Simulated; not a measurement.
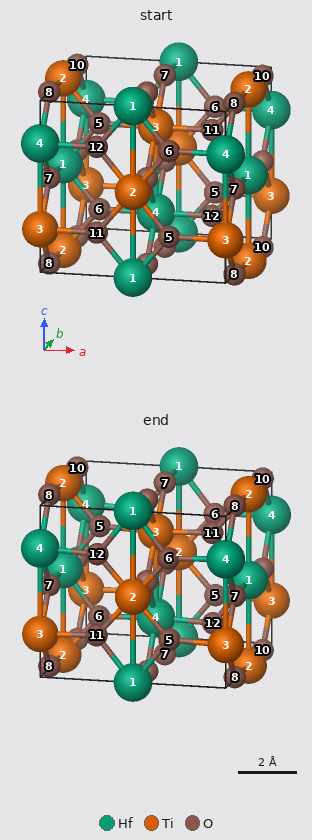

The structure of solid HfTiO4 (set up in I4_1md) before (top) and after (bottom) a relaxation, at one scale.

The picture is a ball-and-stick view of the conventional cell (2 times the calculation's cell), seen slightly off an axis. Lengths and directions refer to the drawn axes.

Case: 2 of 4 Ti sites taken by Hf, cell and atoms relaxed.

Theory: DFT r2SCAN, scalar-relativistic, plane waves, PAW. (plane-wave cutoff 500 eV; k-point mesh 6 × 6 × 6; occupations gaussian; smearing width 0.02 eV; no spin polarisation; cell and atoms relaxed; force threshold 0.015 eV/Å; at most 60 steps)

Question: What changed between the two?

Answer: The largest moves relative to the cell, 0.087 Å, are those of O atoms. Largest moves by element: O 0.087 Å, Ti 0.006 Å, Hf 0.003 Å. Cell: a = b 6.672 → 6.678 Å (+0.1 %), c 6.175 → 6.177 Å (0.0 %). Volume +0.2 %. Some distances before and after: O–Ti 2.019 → 1.939 Å, Hf–O 2.019 → 2.086 Å, O–Ti 2.019 → 1.971 Å, Hf–O 2.034 → 2.057 Å. Bond angles that change, for instance: Hf–O–Hf 130.1° → 125.7°, Ti–O–Hf 130.1° → 133.9°, Ti–O–Ti 130.1° → 133.8°. The space group stays I4_1md (No. 109). Over 6 accepted moves (7 points after the start) the energy falls by 53.2 meV per atom. Largest force component: 1.7 eV/Å at the start, 0.0044 eV/Å at the end. Pressure: 3.12 GPa at the start and 0.00 GPa at the end. The SCF was repeated once at an unchanged geometry on a basis and grid sized afresh for the cell, which shifted the energy by less than 0.05 meV per atom at most. The run took 2.3 min on 2 threads of Intel(R) Xeon(R) Platinum 8488C (Sapphire Rapids) (shared host), peak memory 0.98 GiB.
